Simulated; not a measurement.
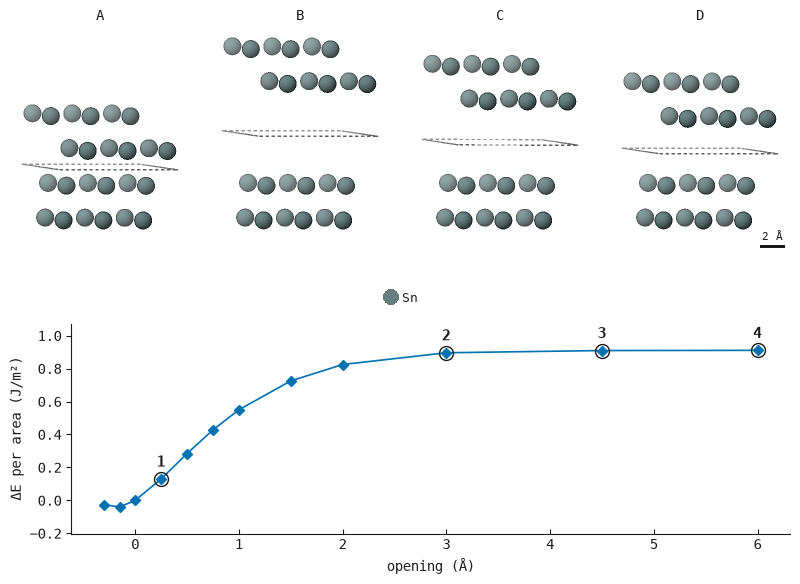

A scan of crystalline Sn (Immm): the crystal is pulled apart rigidly along the normal of the (0 1 1) plane of the conventional cell, at a cut between a plane of Sn below and one of Sn above, 2.83 Å apart. One cut stands in each cell, which starts 11.3 Å high; nothing is relaxed, and the dashed outline marks the cut. The frames are shuffled; the numbered points of the plot belong to them. The picture is a spheres-only view of the layers on both sides of the cut, seen from the side, nearly along the cut plane.

Level of theory: DFT PBEsol, scalar-relativistic, plane waves, PAW. Set-up: plane-wave cutoff 420 eV; k-point mesh 16 × 16 × 4; occupations gaussian; smearing width 0.15 eV; no spin polarisation. Energies (free energies at the smearing named) are counted from the cell as listed in its source, which wasn't relaxed.

> Match the frames to the points.

Point 1 is frame A (the opening 0.25 Å, 0.130 J/m²); 2 is frame D (the opening 3.00 Å, 0.896 J/m²); 3 is frame C (the opening 4.50 Å, 0.909 J/m²); 4 is frame B (the opening 6.00 Å, 0.911 J/m²). At the widest opening, 6.00 Å, the energy has risen by 0.911 J/m², where the curve has levelled off: this is the ideal work of separation, the sum of the two unrelaxed surface energies of a slab 11.3 Å thick. The steepest rise lies between 0.25 Å and 0.50 Å, with a mean traction of about 6.2 GPa. Pressing the cut together by 0.30 Å gains 0.026 J/m².

Run times: 12 of the runs behind this (PBEsol single point; inputs of 4 atoms) needed 27 to 44 s of wall time each (median 34 s), on 2 threads of AMD EPYC 7R43 (Zen 3). Launch command: `dft run input.yaml --threads 2 --pin off --max-ram 5120MiB --backend cpu --events-out ev --progress --plain --runs-dir out`. The hosts were shared, and the program was a development build.
